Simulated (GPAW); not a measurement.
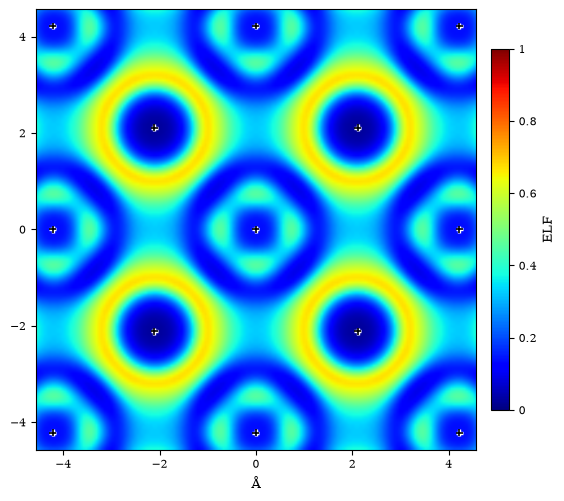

The ELF on a plane through atoms (crosses mark nuclei in the plane).

Theory: Kohn-Sham DFT of a periodic cell, PBE, GPAW PAW data sets (gpaw-data 1.2.1) in GPAW 26.7.0.

Candidates:
A. Te$_{2}$W, a = 3.56 Å, b = 3.56 Å, c = 14.85 Å, α = 90.00°, β = 90.00°, γ = 120.00°. Space group P6₃/mmc; a cell that goes back to a database of computed crystals (as listed there, or changed since), not necessarily the ambient phase.
B. Nb$_{3}$Si, a = 4.22 Å, b = 4.22 Å, c = 4.22 Å, α = 90.00°, β = 90.00°, γ = 90.00°. Space group Pm-3m; computed pressure about −16 GPa in this cell.
C. BN, a = 3.63 Å, b = 3.63 Å, c = 3.63 Å, α = 90.00°, β = 90.00°, γ = 90.00°. Space group F-43m; a cell that goes back to a database of computed crystals (as listed there, or changed since), not necessarily the ambient phase; computed pressure about −5 GPa in this cell.

### Which candidate gave the map?

Candidate B: Nb$_{3}$Si on the (001) plane of the conventional cell, which holds Nb and Si. Nb–Si (2.98 Å): the ELF peaks at about 0.65 in the valence shell of Si, 1.1 Å from its nucleus, and is about 0.30 at the midpoint.

Time and hardware: 3 timed runs behind this (inputs of 2 to 6 atoms) took 5.3 s to 3.5 min of wall time each, on one thread of various AMD EPYC and Intel Xeon processors. The hosts were shared, so the times are rough.
